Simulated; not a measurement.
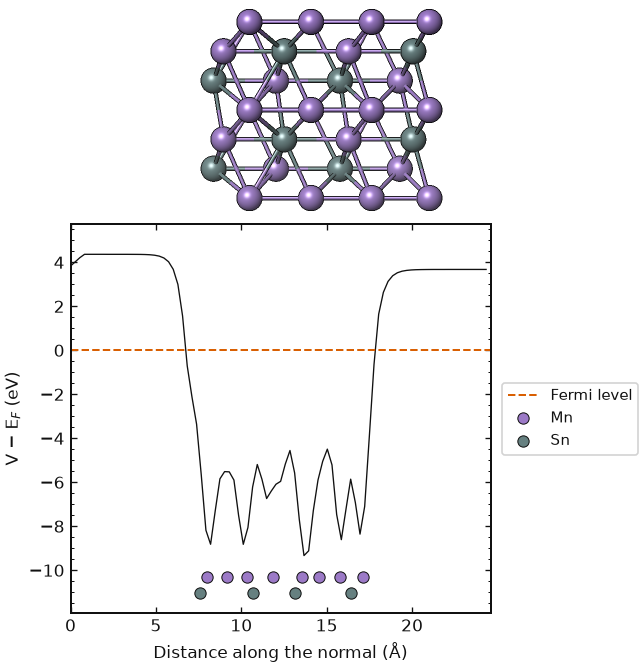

Describe the figure.

Plane-averaged electrostatic potential energy of an electron across the slab; circles at the bottom mark the heights of the atoms (positions after relaxation). The structure is drawn too. System: a (001) slab cut from Mn₂Sn (P6_3/mmc), ended by Mn above and MnSn below, 12 atoms in the cell. Method: DFT PBE, scalar-relativistic, plane waves, PAW, spin-polarised, 9×9×1 k mesh, 420 eV cutoff.

The work function is 3.68 eV at the right face and 4.36 eV at the left. The vacuum level is 0.69 eV higher at the left than at the right, so the slab carries a dipole along its normal; the ramp in the vacuum, at or near the edge of the plot, is the dipole correction that keeps each side flat. The outermost atoms are 9.5 Å apart, which leaves 15.1 Å of vacuum in a cell 24.6 Å high.

A lower state was found for this cell.

The PBE relaxation behind this (12 atoms in its input) needed 5 min of wall time on 2 threads of Intel Xeon 6975P-C (Granite Rapids), with a peak memory of 1.6 GiB. The host was shared with other jobs. The program was a development build.
